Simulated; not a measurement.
Input structure:

```cif
data_structure
_symmetry_space_group_name_H-M 'P 1'
_symmetry_Int_Tables_number 1
_cell_length_a 4.4692
_cell_length_b 4.4692
_cell_length_c 4.4692
_cell_angle_alpha 90.000
_cell_angle_beta 90.000
_cell_angle_gamma 90.000
_cell_volume 89.27
loop_
_atom_site_label
_atom_site_type_symbol
_atom_site_fract_x
_atom_site_fract_y
_atom_site_fract_z
_atom_site_occupancy
Al1 Al 0.00000 0.00000 0.00000 1
N1 N 0.25000 0.25000 0.75000 1
Al2 Al 0.00000 0.50000 0.50000 1
N2 N 0.25000 0.75000 0.25000 1
Al3 Al 0.50000 0.00000 0.50000 1
N3 N 0.75000 0.25000 0.25000 1
Al4 Al 0.50000 0.50000 0.00000 1
N4 N 0.75000 0.75000 0.75000 1
```

Describe what this structure looks like.

Its composition is AlN. The atoms follow space group F-43m (No. 216); the Bravais lattice is face-centred cubic. It adopts the structure known as zinc blende (sphalerite type). Content of the cell: 4 Al, 4 N (Z = 4). Al is linked to four N in a tetrahedral arrangement at 1.94 Å. About every N there are four Al in a tetrahedral arrangement at 1.94 Å. The bonds build a three-dimensional framework.

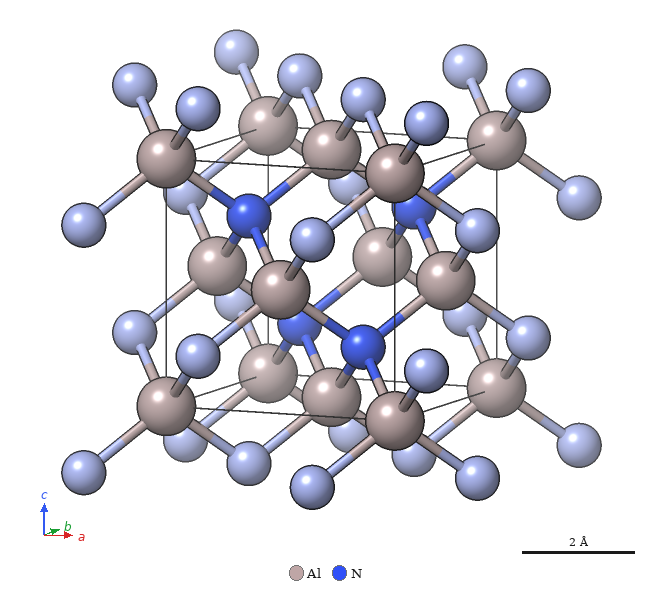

Ball-and-stick representation of a periodic structure, projected slightly off an axis. The lines enclose the conventional unit cell; boundary atoms appear with their images. Atoms just outside the outline that bond to atoms inside are added, in fainter colours.

The initial geometry was a structure listed in the Materials Project. Later steps of the study changed the cell or its atoms. It went into a calculation with the program.

At this level of theory the cell isn't at rest (stretched, at -8 GPa), so its distances can differ from those at equilibrium, the more so the softer the solid.

Run time: the run behind this (4 atoms in its input, 2 SCF iterations) took 7.3 s of wall time on one thread of Intel Xeon Platinum 8375C (Ice Lake), with a peak memory of 0.34 GiB. The command was `dft run input.yaml --threads 1 --pin off --max-ram 2560MiB --backend cpu --events-out ev --progress --plain --runs-dir out`. The host was shared, and the program was a development build.
